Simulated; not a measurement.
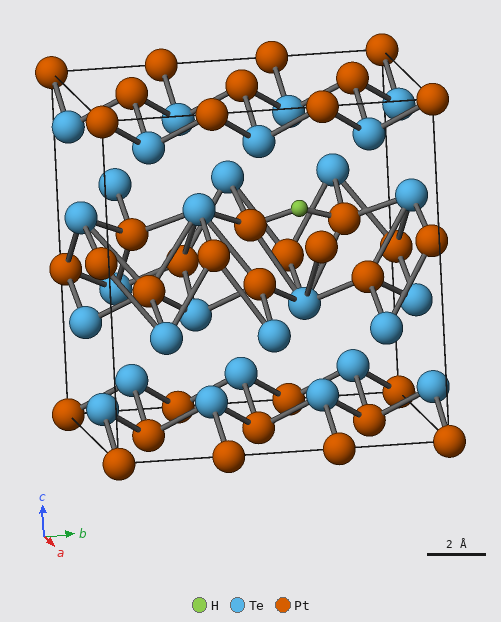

*The structure (ball-and-stick view of the cell of the calculation, seen slightly off an axis). An atom can appear more than once, as a periodic image.*

# Single-point calculation, with input and output: Pt18Te23H (part 1 of 2)

The run: single-point calculation of Pt18Te23H (defect cell, 42 atoms in the cell). Method and program: DFT PBE, scalar-relativistic, plane waves, PAW, spin-polarised.

The structure derives from an entry of the Crystallography Open Database.

**Input**
```yaml
crystal:
  lattice:
    - [0.0, -6.907419, 1.0e-06]
    - [-11.964, 0.0, 0.0]
    - [0.0, 2.302473, -11.796667]
  atoms:
    - { symbol: H, position: [0.4224000825, 0.6667527744, 0.6184376965], spin: 0.2 }
    - { symbol: Te, position: [0.0598152889, 0.8258800684, 0.6677496892] }
    - { symbol: Te, position: [0.5512416733, 0.3453764202, 0.6546054189] }
    - { symbol: Te, position: [0.0597174314, 0.5078213869, 0.6677861829] }
    - { symbol: Te, position: [0.5512993602, -0.0117461227, 0.65461684] }
    - { symbol: Te, position: [0.0608146898, 0.1668452925, 0.6685942292] }
    - { symbol: Te, position: [0.4297785816, 0.6668271816, 0.3419332383] }
    - { symbol: Te, position: [0.9395367345, 0.8368288376, 0.331669568] }
    - { symbol: Te, position: [0.4534566528, 0.3329048685, 0.3335731957] }
    - { symbol: Te, position: [0.9395406236, 0.4968649732, 0.3316823115] }
    - { symbol: Te, position: [0.4534342844, 0.0007861393, 0.3335315272] }
    - { symbol: Te, position: [0.9711996799, 0.1667597968, 0.3510982994] }
    - { symbol: Te, position: [0.7098830536, 0.6668347876, 0.1146992924] }
    - { symbol: Te, position: [0.2087211218, 0.8361826916, 0.1166172449] }
    - { symbol: Te, position: [0.7069427855, 0.3314133052, 0.1161244008] }
    - { symbol: Te, position: [0.2085827575, 0.4975165995, 0.11654669] }
    - { symbol: Te, position: [0.7070289879, 0.0022862484, 0.1161922977] }
    - { symbol: Te, position: [0.2083416254, 0.1668984273, 0.1176703673] }
    - { symbol: Te, position: [0.2984268966, 0.6668388224, 0.8837971688] }
    - { symbol: Te, position: [0.7964853078, 0.8335722602, 0.8790395294] }
    - { symbol: Te, position: [0.2947177529, 0.333200056, 0.8820058077] }
    - { symbol: Te, position: [0.7963541185, 0.5001254803, 0.8789512676] }
    - { symbol: Te, position: [0.2947534332, 0.0004804304, 0.8820723281] }
    - { symbol: Te, position: [0.79540148, 0.1668078716, 0.8823096345] }
    - { symbol: Pt, position: [0.003782191, 0.666852236, -0.0003750338] }
    - { symbol: Pt, position: [0.5042878638, 0.8343335319, -0.0001168773] }
    - { symbol: Pt, position: [6.97807e-05, 0.3328868968, -0.0014470261] }
    - { symbol: Pt, position: [0.5042375928, 0.4993440383, -0.0001360159] }
    - { symbol: Pt, position: [0.0001495468, 0.0008102281, -0.0013463944] }
    - { symbol: Pt, position: [0.50051338, 0.1668353328, -0.0011063621] }
    - { symbol: Pt, position: [0.8404995203, 0.6668662065, 0.565900612], spin: 0.2 }
    - { symbol: Pt, position: [0.3674182214, 0.8086826651, 0.5707247518], spin: 0.2 }
    - { symbol: Pt, position: [0.8660578571, 0.3371473886, 0.5658450455] }
    - { symbol: Pt, position: [0.3671424715, 0.5248544544, 0.5706229755], spin: 0.2 }
    - { symbol: Pt, position: [0.8660790929, -0.0034780818, 0.5658300201] }
    - { symbol: Pt, position: [0.3634044345, 0.1668136398, 0.566536425] }
    - { symbol: Pt, position: [0.1261318271, 0.6668551778, 0.4391146583] }
    - { symbol: Pt, position: [0.6476063368, 0.8302985864, 0.4401331266] }
    - { symbol: Pt, position: [0.1641804315, 0.3430510322, 0.4482492838] }
    - { symbol: Pt, position: [0.6476123377, 0.5033748111, 0.440173886] }
    - { symbol: Pt, position: [0.1643300608, -0.009463539, 0.4483337956] }
    - { symbol: Pt, position: [0.6564209026, 0.1668266057, 0.4432499324] }
magnetization:
  spin_polarized: true
basis:
  ecutwfc: 420
  fft_grid_basis: typed
kpoints:
  mp_grid: { grid: [2, 1, 1] }
hamiltonian:
  xc: pbe
  pseudopotentials: { kind: paw }
scf:
  occupations: { method: gaussian, width: 0.05 }
output:
  forces: true
  stress: false
  eigenvalues: true
  bader: true
  write_density: true
  volumetric_format: npy
  populations: true
```

Hardware: 8 threads of Intel Xeon @ 2.50GHz (Skylake/Cascade Lake), 32 GiB of memory available, shared host.

Launch command:
```bash
dft run input.yaml --threads 8 --pin off --max-ram 16384MiB --backend cpu --events-out ev --progress --plain --runs-dir out
```

**The program's output**
```
Engine: dft, x86_64-unknown-linux-gnu
Pseudopotentials: kind: paw
Pseudopotential: H, paw, valence charge 1, recommended cutoff 420 eV (normal), H.paw
Pseudopotential: Te, paw, valence charge 16, recommended cutoff 420 eV (normal), Te.paw
Pseudopotential: Pt, paw, valence charge 18, recommended cutoff 420 eV (normal), Pt.paw
Functional definition: PBE
  parameter kappa = 0.804
  parameter beta = 0.06672455060314922
  exchange = pbe_x(kappa = kappa, mu = beta*pi^2/3)
  correlation = pbe_c(beta = beta)
Crystal: 42 atoms, lattice volume = 974.881 Å³
Basis set: ecut = 420 eV, 19017 PW (Γ), exchange–correlation on 96×160×162 points (8 copies of the dense FFT grid, shifted against one another)
Bands: 417, of which v1, the nominal top of the filled ones, is band 347 counted from 1 (346 counted from 0)
Symmetry: 1 space group operations
Space group: P1 (ITA 1), of the structure as read, at distance tolerance 9.9e-5 Å
Magnetic group: BNS 1.1 (UNI 1), of the structure as read, at distance tolerance 9.9e-5 Å
k-points: 2
Non-local potential: H, projectors of the file, l = 0: 2, l = 1: 1
Non-local potential: Te, projectors of the file, l = 0: 2, l = 1: 2, l = 2: 2, l = 3: 2
Non-local potential: Pt, projectors of the file, l = 0: 3, l = 1: 2, l = 2: 2, l = 3: 1
PAW form: soft (Blöchl's): semilocal exchange-correlation on the pseudo side does not see the compensation charge
PAW one-centre angular grid: H, 110 points (default); XC on 64 Gauss nodes
PAW one-centre angular grid: Te, 590 points (default); XC on 64 Gauss nodes
PAW one-centre angular grid: Pt, 590 points (default); XC on 64 Gauss nodes
Initial density: superposition of atomic densities (chi_scale 0.1, normalization cell)
Starting moments: Σ|m| = 0.8 μB on 4 of 42 sites
Initial wavefunctions: pseudopotential atomic-orbital guess
Functional: x = pbe(κ = 0.804, μ = 0.2195149727645171), c = pbe(β = 0.06672455060314922)
SCF iter   1: F=—  HF=-385987.733019 eV  |F-HF|=—  |Δ(HF+E_count)|=         —  Δρ=2.85e-2 (↑2.85e-2 ↓2.82e-2)  dr2=2.76e1  dr2_m=4.87e-2  M=0.009 μB ∫|m|=0.123 μB  β_m=0.30  ethr=3.10e-3  ⟨swp⟩=6.0  Hψ=6071  notcnv=0  defer=36
Mixer restart at iter 1: flushing history
preconditioner: auto → Resta (q_TF=auto, 2.577 Å⁻¹)  ε∞=7.1  [insulator: Δε(μ)=0.163 eV  Ē_g=8.630 eV  σ=0.050 eV  W_gap=0.98  n_scr=276 (ndim 8)  ℏωp=21.2 eV  f_vac=0.014  D(μ)=1.57/eV (n_scr^D=4)  ε∞_Penn≈7.1]
spin=Collinear: Resta preconditioning applied to the charge; magnetization (m = ρ↑ − ρ↓) channel mixes plain (no charge-response kernel on spin).
SCF iter   2: F=—  HF=-385983.522918 eV  |F-HF|=—  |Δ(HF+E_count)|=    4.21e0  Δρ=1.65e-2 (↑1.65e-2 ↓1.63e-2)  dr2=7.13e0  dr2_m=2.61e-2  M=0.003 μB ∫|m|=0.095 μB  β_m=0.43  ethr=3.10e-3  ⟨swp⟩=2.0  Hψ=2088  notcnv=0  defer=252
SCF iter   3: F=—  HF=-385982.309240 eV  |F-HF|=—  |Δ(HF+E_count)|=    1.21e0  Δρ=6.73e-3 (↑6.73e-3 ↓6.71e-3)  dr2=1.35e0  dr2_m=5.39e-3  M=0.003 μB ∫|m|=0.050 μB  β_m=0.66  ethr=1.03e-3  ⟨swp⟩=2.0  Hψ=2370  notcnv=0  defer=252
SCF iter   4: F=—  HF=-385982.139974 eV  |F-HF|=—  |Δ(HF+E_count)|=   1.69e-1  Δρ=1.36e-3 (↑1.36e-3 ↓1.36e-3)  dr2=1.50e-1  dr2_m=7.79e-5  M=0.001 μB ∫|m|=0.031 μB  β_m=0.63  ethr=1.94e-4  ⟨swp⟩=2.0  Hψ=2097  notcnv=0  defer=252
SCF iter   5: F=—  HF=-385982.134732 eV  |F-HF|=—  |Δ(HF+E_count)|=   5.24e-3  Δρ=5.77e-4 (↑5.77e-4 ↓5.65e-4)  dr2=1.94e-2  dr2_m=2.05e-5  M=0.000 μB ∫|m|=0.010 μB  β_m=0.71  ethr=2.16e-5  ⟨swp⟩=2.0  Hψ=2006  notcnv=0  defer=252
SCF iter   6: F=—  HF=-385982.137793 eV  |F-HF|=—  |Δ(HF+E_count)|=   3.06e-3  Δρ=2.35e-4 (↑2.35e-4 ↓2.33e-4)  dr2=2.40e-3  dr2_m=3.49e-6  M=0.000 μB ∫|m|=0.004 μB  β_m=0.85  ethr=2.80e-6  ⟨swp⟩=2.2  Hψ=2144  notcnv=0  defer=252
SCF iter   7: F=—  HF=-385982.139328 eV  |F-HF|=—  |Δ(HF+E_count)|=   1.54e-3  Δρ=1.12e-4 (↑1.12e-4 ↓1.12e-4)  dr2=1.16e-3  dr2_m=2.57e-7  M=-0.000 μB ∫|m|=0.001 μB  β_m=0.79  ethr=3.46e-7  ⟨swp⟩=2.0  Hψ=2306  notcnv=0  defer=252
SCF iter   8: F=—  HF=-385982.139387 eV  |F-HF|=—  |Δ(HF+E_count)|=   5.89e-5  Δρ=4.50e-5 (↑4.50e-5 ↓4.37e-5)  dr2=1.61e-4  dr2_m=9.60e-8  M=-0.000 μB ∫|m|=0.001 μB  β_m=0.82  ethr=1.67e-7  ⟨swp⟩=2.0  Hψ=2102  notcnv=0  defer=252
SCF iter   9: F=—  HF=-385982.139424 eV  |F-HF|=—  |Δ(HF+E_count)|=   3.71e-5  Δρ=1.47e-5 (↑1.47e-5 ↓1.45e-5)  dr2=2.01e-5  dr2_m=7.31e-9  M=-0.000 μB ∫|m|=0.000 μB  β_m=0.83  ethr=2.33e-8  ⟨swp⟩=2.0  Hψ=2204  notcnv=0  defer=252
SCF iter  10: F=—  HF=-385982.139435 eV  |F-HF|=—  |Δ(HF+E_count)|=   1.10e-5  Δρ=9.25e-6 (↑9.25e-6 ↓9.18e-6)  dr2=8.11e-6  dr2_m=1.83e-9  M=-0.000 μB ∫|m|=0.000 μB  β_m=0.78  ethr=2.90e-9  ⟨swp⟩=2.0  Hψ=2260  notcnv=0  defer=252
SCF iter  11: F=—  HF=-385982.139436 eV  |F-HF|=—  |Δ(HF+E_count)|=   1.01e-6  Δρ=3.79e-6 (↑3.79e-6 ↓3.78e-6)  dr2=1.46e-6  dr2_m=4.35e-10  M=-0.000 μB ∫|m|=0.000 μB  β_m=0.81  ethr=1.17e-9  ⟨swp⟩=2.0  Hψ=2178  notcnv=0  defer=252
SCF iter  12: F=—  HF=-385982.139437 eV  |F-HF|=—  |Δ(HF+E_count)|=   5.46e-7  Δρ=2.03e-6 (↑2.01e-6 ↓2.03e-6)  dr2=4.15e-7  dr2_m=4.65e-11  M=-0.000 μB ∫|m|=0.000 μB  β_m=0.85  ethr=2.10e-10  ⟨swp⟩=2.0  Hψ=2212  notcnv=0  defer=252
SCF iter  13: F=—  HF=-385982.139437 eV  |F-HF|=—  |Δ(HF+E_count)|=   1.89e-7  Δρ=1.25e-6 (↑1.25e-6 ↓1.24e-6)  dr2=1.50e-7  dr2_m=5.25e-12  M=0.000 μB ∫|m|=0.000 μB  β_m=0.76  ethr=5.98e-11  ⟨swp⟩=2.0  Hψ=2237  notcnv=0  defer=252
SCF iter  14: F=-385982.139437 eV  HF=-385982.139437 eV  |F-HF|=4.77e-9  |Δ(HF+E_count)|=   2.21e-8  Δρ=4.53e-7 (↑4.53e-7 ↓4.52e-7)  dr2=2.09e-8  dr2_m=9.24e-12  M=0.000 μB ∫|m|=0.000 μB  ethr=1.44e-11  ⟨swp⟩=11.5  Hψ=7719  notcnv=0
SCF 1 converged in 14 iterations: F = -385982.139437 eV  dr2 = 2.09e-8
  greatest PAW one-centre occupation: 1.000 electrons in one spin orbital (limit 2), on the Pt atom at site 29 (counted from 0), in its partial waves of l = 0
```

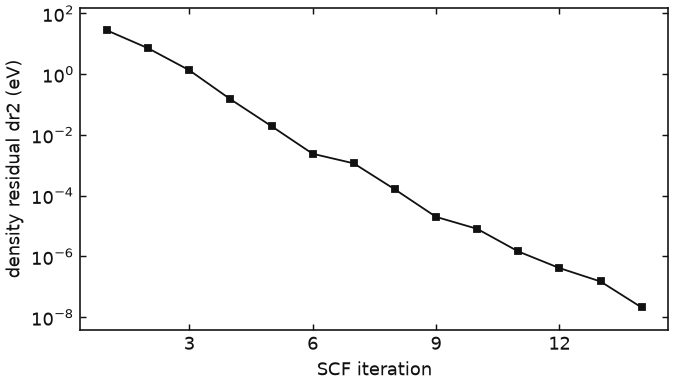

*Convergence of the self-consistent field: density residual dr2 against the SCF iteration.*

The residual falls at every step.

```
WARN: the starting moments were not kept: the SCF closed with an absolute magnetisation of 6.1e-6 μB, where they sum to 0.8 μB in size (4 sites). That is at most 0.1 of that sum. Measured as dr2_m measures the in/out step, that magnetisation stands 1.4e-12 eV from none, at or under the dr2_threshold of 1.0e-7 eV: it is no larger than a step whose dr2_m would equal this threshold. The system may hold no moment; this SCF shows only that its start led to no more than that. To try another start: raise the starting moments (crystal.atoms[].spin, magnetization.per_species, magnetization.initial_magnetization, or on a non-collinear deck that types none of these the spinor_matrix: blocks that start its atoms; where the total moment is fixed, keep their sum and leave initial_magnetization as it is; typed ones take the place of any that the run laid by itself, positive ones on a crystal's lanthanoids without a Hubbard term where scf.initial_density.shell_occupations: [] is typed) or, if the notice of its spin-set hold's release reads "site moments contracting" or "site moments show no strong build", lengthen the hold (scf.mixing.spin_hold: { on: { confirm: 4 } }). Each may lead to a state that holds a moment. A second SCF, from the converged charge density, with the starting moments and any scf.initial_density.shell_occupations laid on it anew, would have followed, and was not run: the deck does not ask for one (magnetization.retry_lost_moments is false, the default). To let it run, set magnetization.retry_lost_moments: true and run the deck again, where that key's refused combinations let it; where memory then withholds it, that run's warning says so.
SCF converged after 14 iterations
Magnetization: 0.0000 μB (346.5000 up, 346.5000 down)
Absolute magnetization: 0.0000 μB (∫|ρ↑−ρ↓|, with the PAW one-centre terms)
Spin contamination: 0.0000 ħ² per cell (⟨S²⟩ above its minimum at these occupations)
Per-site moments (μB) at R_I (Å): [(6.218511292916992e-7, 0.7462756462618579), (9.340101728451055e-9, 1.0679102318741778), (6.0378266935093e-9, 1.0721030360525965), (-3.1932546021850345e-9, 1.0679499455293544), (-9.668371046175083e-9, 1.0720935043875062), (-1.4300224762331488e-8, 1.0795966611337802), (3.1083819144516888e-9, 1.0678983924290666), (-2.2031901932479265e-8, 1.0740061320686922), (1.6487997071728756e-8, 1.0867985511940124), (-3.205342052894883e-8, 1.0740880382899036), (4.828313126500821e-9, 1.0868869758072375), (1.2001770362190008e-7, 1.0817463246287764), (-1.7222265992678044e-8, 1.0999139145898311), (6.3806523076164774e-9, 1.1055140736178062), (-5.977265682813772e-9, 1.1011339731810774), (2.7878761891147884e-9, 1.1055126575630398), (-1.4937767734837448e-8, 1.1012784813376562), (-2.020125979378233e-8, 1.1079951919041662), (-3.2742983687341495e-9, 1.10422623633751), (-1.0640510141123475e-8, 1.112559955043329), (-1.818021905276769e-8, 1.106158827654165), (-9.554942594582804e-9, 1.1125971204935339), (-1.7766208176298935e-8, 1.1059398964038636), (-3.5380792335666956e-9, 1.1023843135617122), (4.9646506049206304e-8, 1.0999139145898311), (1.0858583693190721e-7, 1.1057901958980745), (8.334819976634278e-8, 1.1023843135617122), (1.0411802356744431e-7, 1.1058616838782263), (9.204806664643119e-8, 1.1023936377770984), (1.289810314971845e-7, 1.1011339731810774), (2.432643056325262e-8, 1.0679102318741778), (-2.3360849907026672e-7, 0.7462756462618579), (-3.3229933446019686e-8, 1.0729280943643882), (-2.2551285943453109e-7, 0.7463867837124477), (-3.410675605376698e-8, 1.0729151969251758), (5.028661782026674e-9, 1.078953311770494), (1.483896833847364e-8, 1.0678983924290666), (9.845059476304224e-9, 1.0740061320686922), (-3.140568271313487e-8, 1.0854458579654156), (-9.531293359647792e-10, 1.0740880382899036), (-3.361004568744521e-8, 1.0854947928534373), (8.910182692711458e-8, 1.0817463246287764)]
Free energy (F): -385982.139437 eV
Harris-Foulkes:  -385982.139437 eV  (|F-HF|=4.77e-9)
Internal energy: -385982.133761 eV  (E = F + TS)
E sigma→0 (E₀):  -385982.136599 eV
Entropy (-TS):   -0.005676 eV (-0.135 meV/atom)
Fermi energy:    13.896499 eV
--- Per-component energies (eV) ---
  E_band       = -9723.512311
  E_kinetic    = 15682.718205
  E_local      = -69598.383577  (includes V_loc(G=0)·N_el)
  E_nonlocal   = -3544.385915
  E_hartree    = 34786.152033
  E_xc         = -7596.527972
  E_vxc        = -7881.076795  (∫ρ·V_xc dr)
  E_paw        = -277418.649536  (= ΣΔE_a)
  E_vpaw       = -13954.692683  (= ΣTr[D̂ρ^β])
  E_aug_tail   = -0.001716  (compensation charges beyond the density's cutoff)
  E_ewald      = -78293.055283
  E_smearing   = -0.005676  (= −TS)
  E_closure    = 0.000000  (closes the sum)
  Σ components = -385982.139437   (vs F -385982.139437, Δ=0.00e0)
--- Forces (eV/Å), atoms counted from 1 ---
  atom   1  H      0.00049872     0.00648944     0.00230478
  atom   2  Te    -0.00022579     0.00043210    -0.00081155
  atom   3  Te     0.00492407    -0.00259890    -0.00401460
  atom   4  Te     0.00131567     0.00118427     0.00072031
  atom   5  Te    -0.00582996    -0.00190552    -0.00317312
  atom   6  Te     0.00078489    -0.00241789     0.00404560
  atom   7  Te    -0.00010829     0.00268071    -0.00224751
  atom   8  Te     0.00100110     0.00348104    -0.00048835
  atom   9  Te    -0.00197628     0.00167693    -0.00228653
  atom  10  Te    -0.00060516     0.00428442    -0.00150283
  atom  11  Te     0.00289426     0.00121356    -0.00326920
  atom  12  Te    -0.00073930     0.00353716     0.00106264
  atom  13  Te     0.00046195    -0.00156719     0.00411454
  atom  14  Te     0.00264816    -0.00381975    -0.00080064
  atom  15  Te    -0.00025363    -0.00059584    -0.00344034
  atom  16  Te    -0.00038787    -0.00578861    -0.00276197
  atom  17  Te    -0.00042410     0.00272138    -0.00185283
  atom  18  Te     0.00144792     0.00648309    -0.00041132
  atom  19  Te    -0.00068282     0.00447775    -0.00157190
  atom  20  Te    -0.00401121    -0.00052049    -0.00105917
  atom  21  Te     0.00239439    -0.00346197    -0.00197920
  atom  22  Te     0.00121543    -0.00224214    -0.00350771
  atom  23  Te    -0.00081926    -0.00280823     0.00070021
  atom  24  Te    -0.00063457    -0.00224517     0.00569235
  atom  25  Pt     0.00121515     0.00083046     0.00156601
  atom  26  Pt    -0.00118555     0.00127808    -0.00173179
  atom  27  Pt    -0.00144225    -0.00052793    -0.00089957
  atom  28  Pt     0.00004234     0.00196928    -0.00046087
  atom  29  Pt     0.00086107    -0.00188717     0.00132237
  atom  30  Pt    -0.00099470    -0.00232866     0.00378291
  atom  31  Pt     0.00063806     0.00252714    -0.00149644
  atom  32  Pt     0.00638181    -0.00577352    -0.00388034
  atom  33  Pt    -0.00204111     0.00438691     0.00481517
  atom  34  Pt    -0.00850137    -0.00967012    -0.00592762
  atom  35  Pt     0.00207542     0.00317810     0.00380016
  atom  36  Pt    -0.00008181     0.00406177     0.00134067
  atom  37  Pt     0.00024300    -0.00235147     0.01087134
  atom  38  Pt    -0.00071142    -0.00088016    -0.00064821
  atom  39  Pt     0.00444530    -0.00190005     0.00116791
  atom  40  Pt     0.00034028    -0.00074903     0.00046256
  atom  41  Pt    -0.00354343    -0.00068795     0.00248633
  atom  42  Pt    -0.00063042    -0.00016333    -0.00003359
  max |Σ_I F_I| component: 2.46e-6 eV/Å
--- Band table (eV) ---
```

Cost: the run behind this (42 atoms in its input) took 2.8 min (wall time) on 8 threads of Intel Xeon Platinum 8175M (Skylake/Cascade Lake). The machine was shared with other jobs. The program was a development build.
